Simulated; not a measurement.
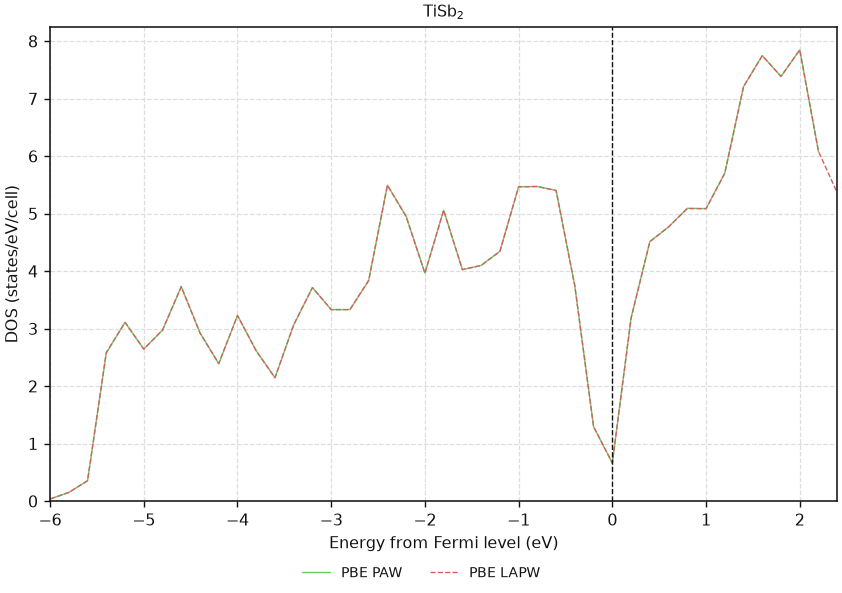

Total densities of states of TiSb₂, space group I4/mcm (No. 140), 6 atoms in the cell, by two methods on the same cell. Each is counted from its own Fermi level.

Q: What changes from one method to the other?

A: PBE PAW gives a metal with about 1.7 states per eV and cell at the Fermi level and PBE LAPW gives a metal with about 1.7 states per eV and cell at the Fermi level.

Settings. PBE PAW: DFT, PBE, PAW with the program's default frozen-core files, scalar-relativistic, no spin polarisation, 8×8×7 k mesh, 420 eV cutoff. PBE LAPW: DFT, PBE, all-electron LAPW, scalar-relativistic, no spin polarisation, 8×8×7 k mesh, Fermi-Dirac smearing of 0.05 eV.

Of two timed runs behind this (inputs of 6 atoms), the shorter took 49 s of wall time and the longer 2.5 min, on 2 threads (processor not recorded). The program was a development build.
